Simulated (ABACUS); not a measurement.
Geometry relaxation of Ni (part 1 of 3)

The run: geometry relaxation of Ni (Fm-3m, 1 atom in the cell). Method and program: Kohn-Sham DFT of a periodic cell, SCAN, SG15 ONCV 1.2 PBE, spin-polarised (ABACUS 3.10.1).

The structure derives from a Materials Project entry.

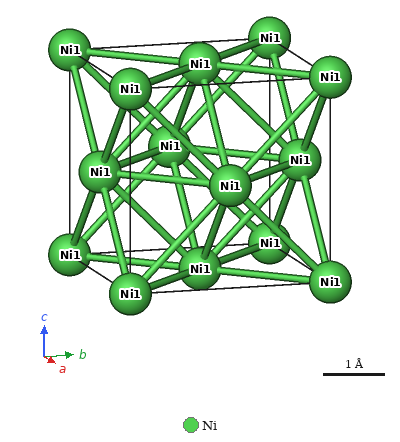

Fig. 1: The starting structure (ball-and-stick view of the cell 4 times as large as that of the calculation, set on its symmetry axes, seen slightly off an axis; atoms are numbered from 1 in the order of the input).

### Input file
```python
"""Relaxation by an ASE optimiser with ABACUS as a small file-based calculator."""
import re
import subprocess
import numpy as np
from ase.calculators.calculator import Calculator, all_changes
from ase.filters import FrechetCellFilter
from ase.io import read
from ase.optimize import BFGS
from ase.stress import full_3x3_to_voigt_6_stress
from ase.units import Bohr, GPa

atoms = read("POSCAR")
atoms = atoms[(-atoms.numbers).argsort(kind="stable")]  # ABACUS lists atoms element by element
pseudo = {'Ni': 'Ni_ONCV_PBE-1.2.upf'}
orbital = {'Ni': 'Ni_confined-atom_7au_3s2p2d1f.orb'}
magmoms = [1.0]
kmesh = [10, 10, 10]
params = {
    'suffix': 'Ni',
    'calculation': 'scf',
    'basis_type': 'lcao',
    'pseudo_dir': './',
    'orbital_dir': './',
    'symmetry': 1,
    'dft_functional': 'scan',
    'ecutwfc': 100,
    'pseudo_rcut': 10,
    'nspin': 2,
    'nbands': 14,
    'ks_solver': 'genelpa',
    'smearing_method': 'fd',
    'smearing_sigma': 0.00367493,
    'scf_thr': 1e-07,
    'scf_nmax': 100,
    'mixing_type': 'broyden',
    'mixing_beta': 0.4,
    'cal_force': 1,
    'cal_stress': 1,
    'mixing_tau': 1,
    'out_mul': 1,
}


def write_input(atoms):
    symbols = atoms.get_chemical_symbols()
    elements = list(dict.fromkeys(symbols))
    lines = ["ATOMIC_SPECIES"] + [f"{e} {atoms.get_masses()[symbols.index(e)]:.4f} {pseudo[e]}" for e in elements]
    if orbital:
        lines += ["", "NUMERICAL_ORBITAL"] + [orbital[e] for e in elements]
    lines += ["", "LATTICE_CONSTANT", f"{1 / Bohr:.10f}", "", "LATTICE_VECTORS"]
    lines += [" ".join(f"{x:.10f}" for x in v) for v in atoms.cell]
    lines += ["", "ATOMIC_POSITIONS", "Direct"]
    for e in elements:
        lines += ["", e, "0.0", str(symbols.count(e))]
        for i, p in enumerate(atoms.get_scaled_positions(wrap=False)):
            if symbols[i] == e:
                mag = "" if magmoms is None else " mag " + " ".join(str(x) for x in (magmoms[i] if isinstance(magmoms[i], list) else [magmoms[i]]))
                lines.append(" ".join(f"{x:.10f}" for x in p) + " 1 1 1" + mag)
    open("STRU", "w").write("\n".join(lines) + "\n")
    open("KPT", "w").write("K_POINTS\n0\nGamma\n%d %d %d 0 0 0\n" % tuple(kmesh))
    open("INPUT", "w").write("INPUT_PARAMETERS\n" + "".join(f"{k:<20s}{v}\n" for k, v in params.items()))


class Abacus(Calculator):
    implemented_properties = ["energy", "free_energy", "forces", "stress"]

    def calculate(self, atoms=None, properties=("energy",), system_changes=all_changes):
        super().calculate(atoms, properties, system_changes)
        write_input(self.atoms)
        subprocess.run(['mpirun', '-np', '4', 'abacus'], check=True)
        log = open("OUT.Ni/running_scf.log").read()
        if "charge density convergence is achieved" not in log:
            raise RuntimeError("SCF not converged")
        rows = lambda title, n: np.array([l.split()[-3:] for l in log.split(title)[-1].split("\n")[2:2 + n]], float)
        energy = float(re.findall(r"FINAL_ETOT_IS (\S+)", log)[-1])
        stress = -rows("TOTAL-STRESS", 3) / 10 * GPa  # ABACUS prints kbar, compression positive
        self.results = dict(energy=energy, free_energy=energy, forces=rows("TOTAL-FORCE", len(self.atoms)), stress=full_3x3_to_voigt_6_stress(stress))


atoms.calc = Abacus()
opt = BFGS(FrechetCellFilter(atoms), logfile="opt.log", trajectory="relax.traj")
print("optimiser converged:", opt.run(fmax=0.02, steps=60))
```

### File POSCAR
```
Ni
1.0
    0.0000000000      1.7375729330      1.7375729330
    1.7375729330      0.0000000000      1.7375729330
    1.7375729330      1.7375729330      0.0000000000
Ni
1
Direct
    0.0000000000      0.0000000000      0.0000000000
```

### File INPUT
```
INPUT_PARAMETERS
suffix              Ni
calculation         scf
basis_type          lcao
pseudo_dir          ./
orbital_dir         ./
symmetry            1
dft_functional      scan
ecutwfc             100
pseudo_rcut         10
nspin               2
nbands              14
ks_solver           genelpa
smearing_method     fd
smearing_sigma      0.00367493
scf_thr             1e-07
scf_nmax            100
mixing_type         broyden
mixing_beta         0.4
cal_force           1
cal_stress          1
mixing_tau          1
out_mul             1
```

### File STRU
```
ATOMIC_SPECIES
Ni 58.6934 Ni_ONCV_PBE-1.2.upf

NUMERICAL_ORBITAL
Ni_confined-atom_7au_3s2p2d1f.orb

LATTICE_CONSTANT
1.8897261258

LATTICE_VECTORS
0.0000000000 1.7368832926 1.7368832926
1.7368832926 0.0000000000 1.7368832926
1.7368832926 1.7368832926 0.0000000000

ATOMIC_POSITIONS
Direct

Ni
0.0
1
0.0000000000 0.0000000000 -0.0000000000 1 1 1 mag 1.0
```

### File KPT
```
K_POINTS
0
Gamma
10 10 10 0 0 0
```

Launched with:
```bash
OMP_NUM_THREADS=1 python run_abacus.py > log
```

### Output
```
ABACUS v3.10.1

               Atomic-orbital Based Ab-initio Computation at UStc

 ------------------------------------------------------------------------------------

 READING GENERAL INFORMATION
                           global_out_dir = OUT.Ni/
                           global_in_card = INPUT
                               pseudo_dir = ./
                              orbital_dir = ./
                                    DSIZE = 4
                                    GSIZE = 1

 READING UNITCELL INFORMATION
                                    ntype = 1
                  lattice constant (Bohr) = 1.88973
              lattice constant (Angstrom) = 1

 READING ATOM TYPE 1
                               atom label = Ni
                      L=0, number of zeta = 3
                      L=1, number of zeta = 2
                      L=2, number of zeta = 2
                      L=3, number of zeta = 1
             number of atom for this type = 1
               magnetization of element 1 = 1

                        TOTAL ATOM NUMBER = 1
DIRECT COORDINATES
    atom                   x                   y                   z     mag                  vx                  vy                  vz
taud_Ni1            0.0000000000        0.0000000000        0.0000000000  1.0000        0.0000000000        0.0000000000        0.0000000000

                          Volume (Bohr^3) = 70.7194
                             Volume (A^3) = 10.4795

 Lattice vectors: (Cartesian coordinate: in unit of a_0)
                   +0            +1.73688            +1.73688
             +1.73688                  +0            +1.73688
             +1.73688            +1.73688                  +0
 Reciprocal vectors: (Cartesian coordinate: in unit of 2 pi/a_0)
            -0.287872           +0.287872           +0.287872
            +0.287872           -0.287872           +0.287872
            +0.287872           +0.287872           -0.287872
 The esolver type has been set to : ksdft_lcao

                PAO radial cut off (Bohr) = 10

 Read in pseudopotential file is Ni_ONCV_PBE-1.2.upf
                     pseudopotential type = NC
          exchange-correlation functional = PBE
                 nonlocal core correction = 0
                        valence electrons = 18
                                     lmax = 2
                           number of zeta = 0
                     number of projectors = 6
                           L of projector = 0
                           L of projector = 0
                           L of projector = 1
                           L of projector = 1
                           L of projector = 2
                           L of projector = 2
 XC functional updated to : scan
          exchange-correlation functional = SCAN
     initial pseudo atomic orbital number = 0
 The readin total magnetization is 1

 SETUP THE ELECTRONS NUMBER
            electron number of element Ni = 18
      total electron number of element Ni = 18
            AUTOSET number of electrons:  = 18
                           occupied bands = 9
                                   NLOCAL = 26
                                   NBANDS = 14
                                   NBANDS = 14
                                   NLOCAL = 26

%%%%%%%%%%%%%%%%%%%%%%%%%%%%%%%%%%%%%%%%%%%%%%%%%%%%%%%%%%%%%%%%%%%%%%%%%%%%%%%%%%%%%%%%%%%%%%%%%%%%%%%%%%
 Warning: the number of valence electrons in pseudopotential > 10 for Ni: [Ar] 3d8 4s2
 Pseudopotentials with additional electrons can yield (more) accurate outcomes, but may be less efficient.
 If you're confident that your chosen pseudopotential is appropriate, you can safely ignore this warning.
%%%%%%%%%%%%%%%%%%%%%%%%%%%%%%%%%%%%%%%%%%%%%%%%%%%%%%%%%%%%%%%%%%%%%%%%%%%%%%%%%%%%%%%%%%%%%%%%%%%%%%%%%%

 SETUP THE PLANE WAVE BASIS
 energy cutoff for charge/potential (unit:Ry) = 400
            fft grid for charge/potential = [ 30, 30, 30 ]
                        fft grid division = [ 2, 2, 2 ]
        big fft grid for charge/potential = [ 15, 15, 15 ]
                                     nbxx = 900
                                     nrxx = 7200

 SETUP PLANE WAVES FOR CHARGE/POTENTIAL
                    number of plane waves = 9577
                         number of sticks = 595

 PARALLEL PW FOR CHARGE/POTENTIAL
     PROC   COLUMNS(POT)             PW
        1            148           2394
        2            148           2394
        3            150           2395
        4            149           2394
 --------------- sum -------------------
        4            595           9577
                            number of |g| = 148
                                  max |g| = 36.1314
                                  min |g| = 0

----------- Double Check Mixing Parameters Begin ------------
mixing_type: broyden
mixing_beta: 0.4
mixing_gg0: 1
mixing_gg0_min: 0.1
mixing_beta_mag: 1.6
mixing_gg0_mag: 0
mixing_ndim: 8
----------- Double Check Mixing Parameters End ------------

 LATTICE VECTORS: (CARTESIAN COORDINATE: IN UNIT OF A0)
                   +0            +1.73688            +1.73688
             +1.73688                  +0            +1.73688
             +1.73688            +1.73688                  +0
                       right hand lattice = 1
                                   NORM_A = 2.45632
                                   NORM_B = 2.45632
                                   NORM_C = 2.45632
                           ALPHA (DEGREE) = 60
                           BETA  (DEGREE) = 60
                           GAMMA (DEGREE) = 60

 The lattice vectors have been changed (STRU_SIMPLE.cif)

(for optimal symmetric configuration:)
                             BRAVAIS TYPE = 3
                     BRAVAIS LATTICE NAME = 03. Cubic F (face-centered)
                                    ibrav = 3
                                    IBRAV = 3
                                  BRAVAIS = FACE CENTERED CUBIC
                       LATTICE CONSTANT A = 3.47377
Original cell was already a primitive cell.
                        ROTATION MATRICES = 48
              PURE POINT GROUP OPERATIONS = 48
                   SPACE GROUP OPERATIONS = 48
                              POINT GROUP = O_h
               POINT GROUP IN SPACE GROUP = O_h

 SETUP K-POINTS
                                    nspin = 2
                   Input type of k points = Monkhorst-Pack(Gamma)
                                   nkstot = 1000
                       right hand lattice = 1
(for reciprocal lattice: )
                             BRAVAIS TYPE = 2
                     BRAVAIS LATTICE NAME = 02. Cubic I (body-centered)
                                    ibrav = 2
                       right hand lattice = 1
(for k-lattice: )
                             BRAVAIS TYPE = 2
                     BRAVAIS LATTICE NAME = 02. Cubic I (body-centered)
                                    ibrav = 2
                       right hand lattice = 1
                        ROTATION MATRICES = 48
                               nkstot_ibz = 47
K-POINTS REDUCTION ACCORDING TO SYMMETRY
     IBZ    DIRECT_X    DIRECT_Y    DIRECT_Z  WEIGHT  ibz2bz
       1  0.00000000  0.00000000  0.00000000  0.0010       0
       2  0.10000000  0.10000000  0.10000000  0.0080       1
       3  0.20000000  0.20000000  0.20000000  0.0080       2
       4  0.30000000  0.30000000  0.30000000  0.0080       3
       5  0.40000000  0.40000000  0.40000000  0.0080       4
       6  0.50000000  0.50000000  0.50000000  0.0040       5
       7  0.10000000  0.10000000  0.00000000  0.0060      11
       8  0.20000000  0.20000000  0.10000000  0.0240      12
       9  0.30000000  0.30000000  0.20000000  0.0240      13
      10  0.40000000  0.40000000  0.30000000  0.0240      14
      11  0.50000000  0.50000000  0.40000000  0.0240      15
      12  0.50000000  0.40000000  0.40000000  0.0240      16
      13  0.40000000  0.30000000  0.30000000  0.0240      17
      14  0.30000000  0.20000000  0.20000000  0.0240      18
      15  0.10000000  0.10000000  0.20000000  0.0120      19
      16  0.20000000  0.20000000  0.00000000  0.0060      22
      17  0.30000000  0.30000000  0.10000000  0.0240      23
      18  0.40000000  0.40000000  0.20000000  0.0240      24
      19  0.50000000  0.50000000  0.30000000  0.0240      25
      20 -0.40000000  0.40000000  0.40000000  0.0240      26
      21  0.50000000  0.30000000  0.30000000  0.0240      27
      22  0.40000000  0.20000000  0.20000000  0.0120      28
      23  0.30000000  0.30000000  0.00000000  0.0060      33
      24  0.40000000  0.40000000  0.10000000  0.0240      34
      25  0.50000000  0.50000000  0.20000000  0.0240      35
      26 -0.30000000  0.40000000  0.40000000  0.0240      36
      27 -0.40000000  0.30000000  0.30000000  0.0120      37
      28  0.40000000  0.40000000  0.00000000  0.0060      44
      29  0.50000000  0.50000000  0.10000000  0.0240      45
      30 -0.20000000  0.40000000  0.40000000  0.0120      46
[... 17 further k points ...]

                               nkstot now = 47
[... K-POINTS DIRECT COORDINATES: 47 rows ...]

           k-point number in this process = 47
       minimum distributed K point number = 47
[... stars of the k points ...]
                             nks(nspin=2) = 94
                          nkstot(nspin=2) = 94

[... K-POINTS CARTESIAN COORDINATES: 94 rows ...]

[... K-POINTS DIRECT COORDINATES: 94 rows ...]

 SETUP PLANE WAVES FOR WAVE FUNCTIONS
     energy cutoff for wavefunc (unit:Ry) = 100
              fft grid for wave functions = [ 30, 30, 30 ]
                    number of plane waves = 1807
                         number of sticks = 199

 PARALLEL PW FOR WAVE FUNCTIONS
     PROC   COLUMNS(POT)             PW
        1             50            453
        2             49            451
        3             50            451
        4             50            452
 --------------- sum -------------------
        4            199           1807

 SET NONLOCAL PSEUDOPOTENTIAL PROJECTORS
 max number of nonlocal projetors among all species is 6

 -------------------------------------------
 SELF-CONSISTENT
 -------------------------------------------

 SETUP SEARCHING RADIUS FOR PROGRAM TO SEARCH ADJACENT ATOMS
                  longest orb rcut (Bohr) = 7
   longest nonlocal projector rcut (Bohr) = 2.3
                     search radius (Bohr) = 18.6
              searching radius is (Bohr)) = 18.6
         searching radius unit is (Bohr)) = 1.89
                         PeriodicBoundary = 1
                        Radius(unit:lat0) = 9.84
                                   glayer = [ 6, 6, 6 ]
                             glayer_minus = [ 5, 5, 5 ]
```
